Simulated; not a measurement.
BaZnCO3F2 (space group P6_3/m, No. 176): coordinates from a relaxation with DFT, PBE, plane waves, PAW.

```
Ba Zn C O F
1.0
     4.90310    0.00000    0.00000
    -2.45155    4.24621    0.00000
     0.00000    0.00000   10.12340
Ba Zn C O F
2 2 2 6 4
Direct
  0.00000 0.00000 0.00000
  0.00000 0.00000 0.50000
  0.33333 0.66667 0.25000
  0.66667 0.33333 0.75000
  0.66667 0.33333 0.25000
  0.33333 0.66667 0.75000
  0.62096 0.72422 0.75000
  0.89674 0.62096 0.25000
  0.10326 0.37904 0.75000
  0.37904 0.27578 0.25000
  0.27578 0.89674 0.75000
  0.72422 0.10326 0.25000
  0.66667 0.33333 0.95200
  0.33333 0.66667 0.45200
  0.66667 0.33333 0.54800
  0.33333 0.66667 0.04800
```

Bonds are taken as C–O below 1.5 Å, F–Zn below 2.3 Å and O–Zn below 2.3 Å; Ba is left out of the net, as the electropositive filling of the structure; no other contact counts. The graph is simplified in the usual way: terminal and isolated atoms are pruned, two-connected atoms become edges.

What net does this leave?

The result is a uninodal 3-connected, two-periodic (layers) net: Zn and C are 3-connected nodes. O becomes part of the edges. F drops out. It is the hcb net, known from graphene. The layers lie parallel to (001).

| node | links | point symbol | coordination sequence |
| --- | --- | --- | --- |
| Zn and C | 3 | 6^3 | 3 6 9 12 15 18 21 24 |

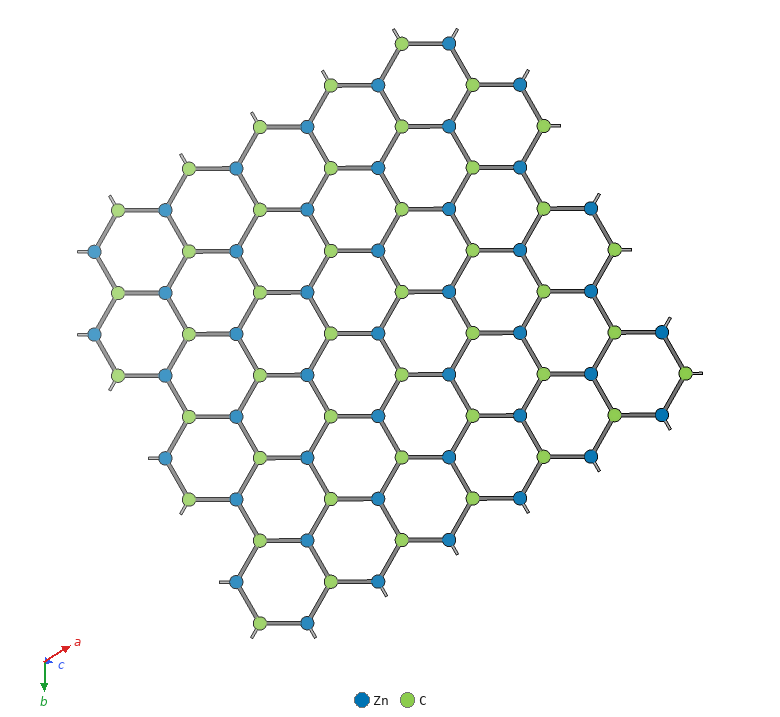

Nodes are coloured by element. One layer is drawn. Short stubs are edges that leave the cut-out.

Time and hardware: the PBE relaxation behind this (16 atoms in its input) needed 28 s (wall time) on one NVIDIA H100 GPU, with 2 threads of AMD EPYC 7R13 (Zen 3). The host was shared, and the program was a development build.
